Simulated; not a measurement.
TiNi: several calculations on one system

## 1. Relaxation

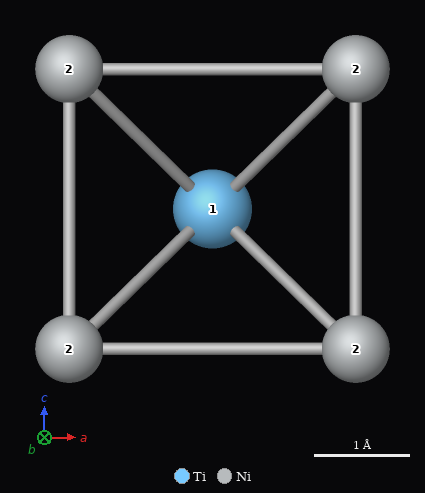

Solid TiNi (set up in P4/mmm), before the relaxation. Style: ball-and-stick. Shown: the cell of the calculation, along the b axis.

Case: biaxial strain in the a-b plane of +1.5 %; c and atoms relaxed.

Level of theory: DFT PBEsol, scalar-relativistic, plane waves, PAW.

Input file:
```yaml
crystal:
  lattice:
    - [3.0154340951, 0.0, 0.0]
    - [0.0, 3.0154340951, 0.0]
    - [0.0, 0.0, 2.9441331904]
  atoms:
    - { symbol: Ti, position: [0.5, 0.5, 0.5] }
    - { symbol: Ni, position: [0.0, 0.0, 0.0] }
basis:
  ecutwfc: 420
kpoints:
  mp_grid: { grid: [18, 18, 18] }
hamiltonian:
  xc: pbesol
scf:
  occupations: { method: gaussian, width: 0.1 }
output:
  forces: true
  stress: true
  eigenvalues: true
  write_density: true
  write_potential: true
  elf: true
  volumetric_format: npy
relax:
  adjacent_minimum: "off"
  f_tol: 0.008
  max_steps: 40
  cell: { stress_tol: 0.015, fix: [a, b, gamma] }
```

Launched with:
```bash
dft run input.yaml --threads 1 --pin off --max-ram 2560MiB --backend cpu --events-out ev --progress --plain --runs-dir out
```

**What does the optimiser find from here?**

The energy falls by 4.1 meV per cell of the calculation in 3 accepted moves (4 points after the start). All forces vanish by symmetry, so only the cell relaxes. The pressure goes from −3.61 to −0.89 GPa. The SCF was repeated once at an unchanged geometry on a basis and grid sized afresh for the cell, which shifted the energy by 0.1 meV per cell of the calculation at most. No atom moves by more than 0.005 Å relative to the cell. Cell: a = b unchanged at 3.015 Å, c 2.944 → 2.896 Å (−1.6 %). Volume −1.6 %. Some distances before and after: Ti1–Ti1 2.944 → 2.896 Å, Ni2–Ni2 2.944 → 2.896 Å, Ti1–Ni2 2.591 → 2.577 Å. The space group stays P4/mmm (No. 123). The run took 67 s on 1 thread of Arm Neoverse V2, with other jobs on the host, peak memory 0.55 GiB.

The end point in the same view:

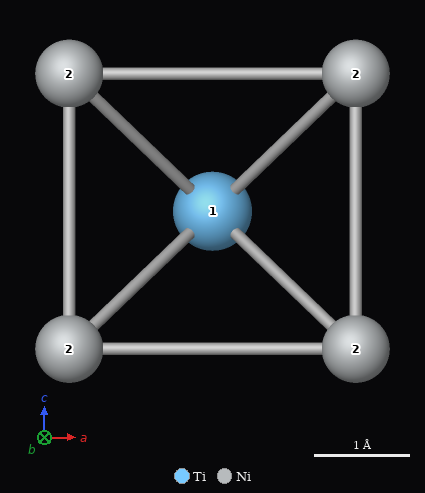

Limits of the set-up: an element that often carries a moment was run without spin polarisation.

## 2. Relaxation

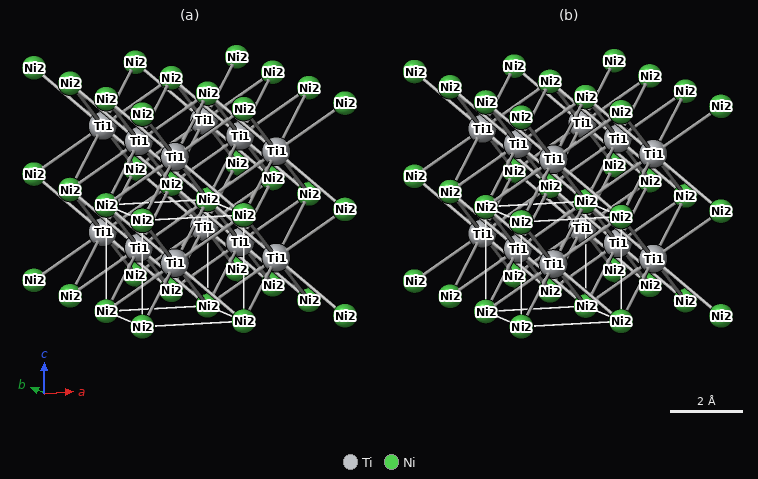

The structure of crystalline TiNi (set up in Pm-3m) before (left) and after (right) a relaxation, at one scale.

A ball-and-stick model of the cell of the calculation, repeated 2 × 3 × 2 with one cell outlined, seen slightly off an axis.

Method: DFT PBEsol, scalar-relativistic, plane waves, PAW.

Input file:
```yaml
crystal:
  lattice:
    - [3.015, 0.0, 0.0]
    - [0.0, 3.015, 0.0]
    - [0.0, 0.0, 3.015]
  atoms:
    - { symbol: Ti, position: [0.5, 0.5, 0.5], spin: 0.31 }
    - { symbol: Ni, position: [0.0, 0.0, 0.0], spin: 0.25 }
basis:
  ecutwfc: 420
kpoints:
  mp_grid: { grid: [14, 14, 14] }
hamiltonian:
  xc: pbesol
scf:
  occupations: { method: gaussian, width: 0.1 }
output:
  forces: true
  stress: true
  eigenvalues: true
  populations: true
  write_density: true
  write_potential: true
  elf: true
  volumetric_format: npy
magnetization:
  spin_polarized: true
relax:
  adjacent_minimum: "off"
  f_tol: 0.005
  max_steps: 80
  cell: { stress_tol: 0.05 }
```

Run as
```bash
dft run input.yaml --threads 1 --pin off --max-ram 2560MiB --backend cpu --events-out ev --progress --plain --runs-dir out
```

Summarise the run.

Answer. No atom moves by more than 0.005 Å relative to the cell. Cell: a = b = c 3.015 → 2.971 Å (−1.5 %). Volume −4.3 %. Some distances before and after: Ti1–Ti1 3.015 → 2.971 Å, Ti1–Ni2 2.611 → 2.573 Å. Over 2 accepted moves (3 points after the start) the energy falls by 13.7 meV per atom. All forces vanish by symmetry, so only the cell relaxes. Pressure: −7.12 GPa at the start and −0.02 GPa at the end. At 1 point the geometry stayed and the basis and grid were re-selected for the new cell (energy shift of 0.1 meV per atom at most each time). The program noted that the starting moments weren't kept. Cost: 37 s on 1 thread of Arm Neoverse V2 (shared host), peak memory 0.42 GiB.

## 3. Series

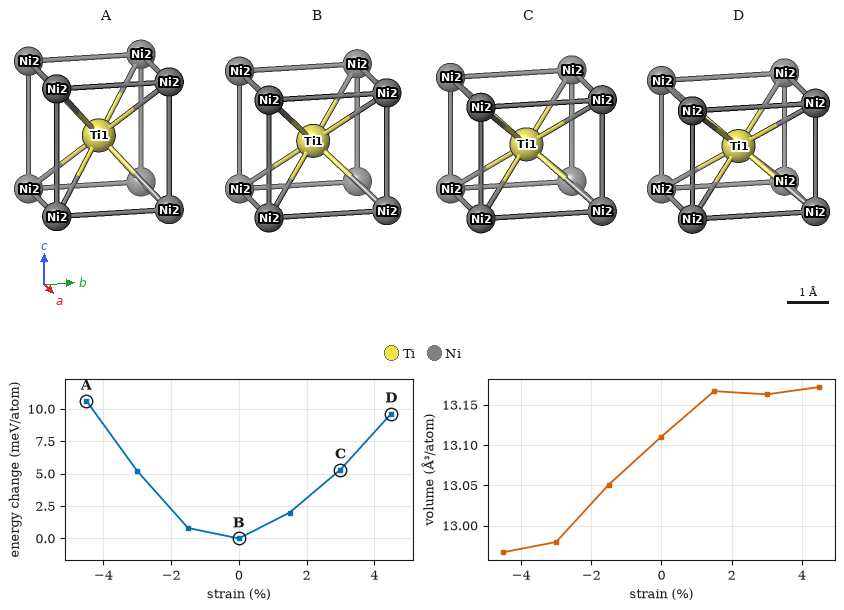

Members of a series of calculations on solid TiNi (set up in Pm-3m), marked on the first curve. Style: ball-and-stick. Shown: the cell of the calculation, slightly off an axis.

Method: DFT PBEsol, scalar-relativistic, plane waves, PAW. Settings: plane-wave cutoff 420 eV; k-point mesh 18 × 18 × 18; occupations gaussian; smearing width 0.1 eV; no spin polarisation.

Question: Which kind of strain is it, and how does the structure respond?

Answer: Biaxial strain in the a–b plane, c and atoms relaxed. A (strain −4.5 %): energy change 10.6 meV/atom, volume 12.97 Å³ per atom. B (strain 0.0 %): energy change 0.0 meV/atom, volume 13.11 Å³ per atom. C (strain 3.0 %): energy change 5.3 meV/atom, volume 13.16 Å³ per atom. D (strain 4.5 %): energy change 9.6 meV/atom, volume 13.17 Å³ per atom. The rest compares A with D. The drawn cell changes as follows: a = b 2.837 → 3.105 Å (+9.4 %), c 3.222 → 2.733 Å (−15.2 %); the volume changes by +1.6 %. Among the bonded contacts that change: Ti–Ti 3.222 → 2.733 Å, Ni–Ni 3.222 → 2.733 Å, Ti–Ti 2.837 → 3.105 Å.

Limits of the set-up: an element that often carries a moment was run without spin polarisation.
